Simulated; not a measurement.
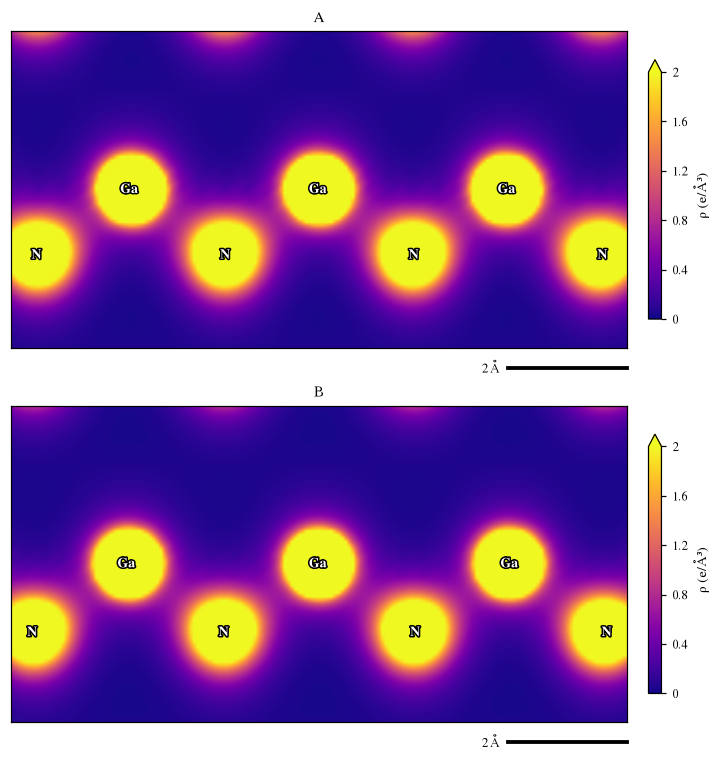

GaN. The valence charge density (pseudo) of two cells that differ in size and shape, on the (11̄0) plane of each (indices in the axes of the calculation cell), at one length scale and on one colour scale; one has 11.2 and the other 12.1 Å³ an atom.

Space group I-4m2; a cell that goes back to a database of computed crystals (as listed there, or changed since), not necessarily the ambient phase.

The calculation used DFT r2SCAN, scalar-relativistic, plane waves, PAW.

In a PAW calculation such maps are meaningful between the atoms, not at the nuclei.

Q: Which is the denser cell? Describe the effect of the change.

A: Panel A is the smaller cell, by 7 % in volume. From the larger cell to the smaller, the shortest Ga–N contact goes from 1.99 to 1.94 Å, and the density at its midpoint from 0.69 to 0.76 e/Å³; the pressure goes from −10 to 3.1 GPa; the Kohn–Sham gap goes from 1.7 eV to 2.2 eV.

Cost: of two timed runs behind this (r2SCAN single point; inputs of 2 atoms), the shorter needed 4 s of wall time and the longer 4.5 s, on 2 threads of Intel Xeon Platinum 8375C (Ice Lake). The hosts were shared, so the times are rough. The program was a development build.
